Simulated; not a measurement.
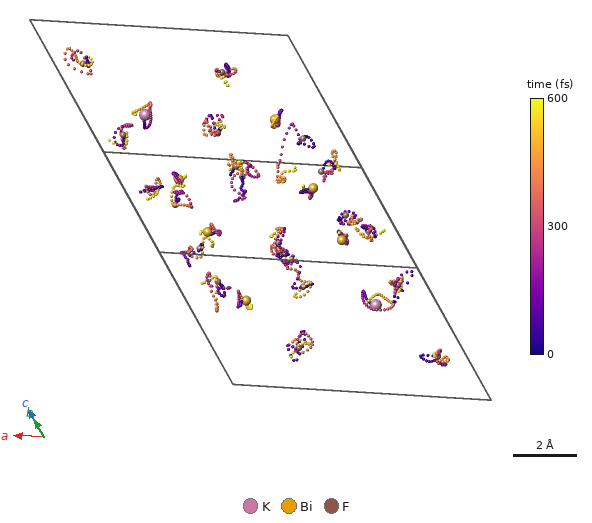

Molecular dynamics of a 28-atom cell of KBi3F10 (set up in Fm-3m), 600 fs long. Dots mark each atom's position at evenly spaced times, coloured by time; spheres stand at the starting positions. Seen from a free direction in the reduced simulation cell.

The calculation used DFT LDA, scalar-relativistic, plane waves, PAW. Settings: plane-wave cutoff 420 eV; k-point mesh 2 × 2 × 2; Fermi-Dirac smearing 0.05 eV; Nosé-Hoover thermostat (NVT); set temperature 900 K; time step 3 fs; thermostat time 5.0 fs.

> What do the traces tell about the motion?

In the second half of the run the atoms are, in the root-mean-square, this far from where they began (common drift taken out): F 0.52 Å, K 0.41 Å, Bi 0.30 Å. Against the typical shortest distance between atoms in the first frame, about 2.3 Å these are wide excursions, but the first-neighbour bonds of the start all hold: the network flexes, or its layers or units shift against each other, without breaking. The mean temperature in the second half is 899 K (standard deviation 53 K). The potential energy in the second half lies on average 118 meV per atom above the first frame. The thermostat's time constant is so short that it disturbs the motion.

Cost: 15 min on 4 threads of AMD EPYC 7R13 Processor (Zen 3) (shared host), peak memory 2 GiB.
